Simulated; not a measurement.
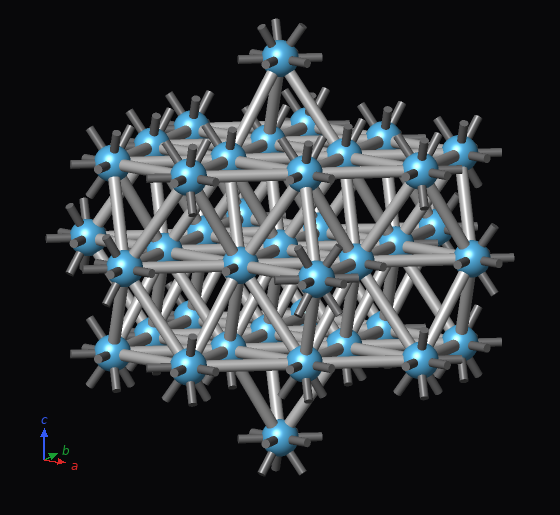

The picture shows a finite piece of the underlying net of a crystal structure, nodes on the atoms' positions. Nodes are coloured by topological kind. Short stubs are edges that leave the cut-out.

**What net is this?**

A uninodal 12-connected, three-periodic net. It is the hcp net, known from hexagonal close packing.

**Give point symbol and coordination sequence.**

3²⁴·4³³·5⁹, sequence 12, 44, 96, 170, 264.

Origin of the net. TiAl (space group P-6m2, No. 187). Coordinates: the input geometry of an electronic-structure calculation (not necessarily at equilibrium). Bonds are taken as Al–Al below 3.2 Å, Al–Ti below 3.2 Å and Ti–Ti below 3.2 Å. The graph is simplified in the usual way: terminal and isolated atoms are pruned, two-connected atoms become edges. Ti and Al are 12-connected nodes.

Run time: the PBE single point behind this (2 atoms in its input) took 6.7 s of wall time on one thread (processor not recorded). The program was a development build.
